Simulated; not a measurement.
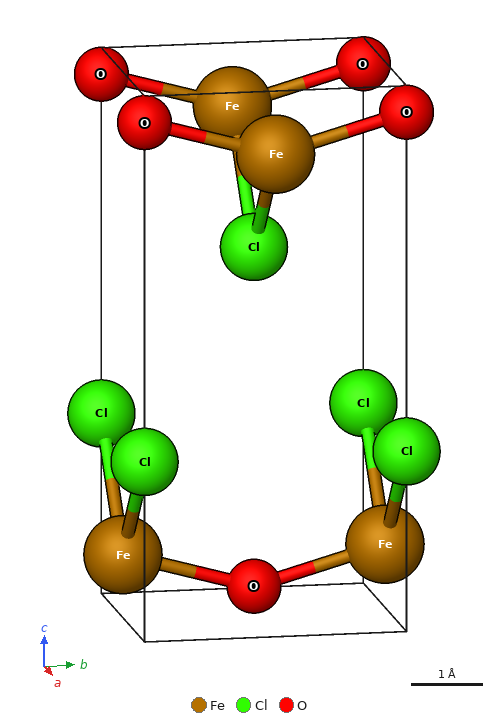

The figure gives a ball-and-stick picture of the atoms, viewed slightly off an axis. The wireframe shows the conventional unit cell.

Sticks mark Cl–Fe up to 2.98 Å, Fe–O up to 2.47 Å (cut-off distances).

**Find the formula by counting the atoms in the cell.**

FeClO. The cell holds 2 Fe, 2 Cl, 2 O, counting shared atoms by their share.

**Which of the Bravais lattices applies?**

Primitive orthorhombic.

**Which of the 230 space groups is it?**

Pmmn (No. 59), with Fe on 2b, Cl on 2a and O on 2a.

**What is the coordination of Cl?**

Each Cl has two Fe in a bent arrangement at about 2.4 Å.

**Describe the connectivity.**

The contacts within bonding distance build FeClO layers parallel to (001).

The structure is a structure as deposited in the Crystallography Open Database, scaled to 99.5 % of the listed volume; no relaxation was done. An electronic-structure calculation with the program was run on it.

At this level of theory the cell isn't at rest (compressed, at 6 GPa), so its distances can differ from those at equilibrium, the more so the softer the solid.

The run behind this (6 atoms in its input) took 89 s on one thread (processor not recorded). The program was a development build.
